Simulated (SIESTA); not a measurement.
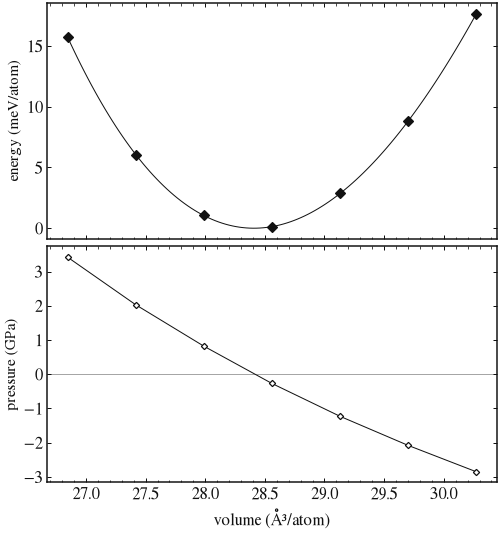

The figure shows the energy and pressure against volume for InSe, space group C2/m (No. 12).

Cell as given: a = 6.178 Å, b = 6.178 Å, c = 5.073 Å, α = 108.68°, β = 108.68°, γ = 38.85°; 4 atoms.

Method: DFT in numerical atomic orbitals with pseudopotentials, no spin polarisation; energies at scaled volumes of the given cell, shape and fractions fixed, counted from the fit's minimum, third-order Birch-Murnaghan fit (SIESTA 5.4.2). Level: PBEsol.

k mesh 7×7×6; occupations Fermi–Dirac; smearing width 0.05 eV; potentials PseudoDojo 0.4 standard, converted to PSML, two zetas on semicore shells; program settings basis DZP, mesh cutoff 500 Ry.

Give the values behind the plot as a table.

```
volume (Å³/atom)  energy (meV/atom)  pressure (GPa)
           26.85              15.73            3.42
           27.42               6.06            2.03
           27.99               1.05            0.82
           28.56               0.14           -0.27
           29.13               2.86           -1.23
           29.70               8.81           -2.08
           30.27              17.66           -2.85
```

Limits of the calculation: mulliken charges of long orbitals; the atomic fractions, and in a volume scan the shape, are frozen while scaling, which makes layered, chain and framework solids too stiff.

The PBEsol equation of state behind this (4 atoms in its input) took 13 min (wall time) on one thread of Intel Xeon 6975P-C (Granite Rapids). The host was shared with other jobs, which can slow a run.
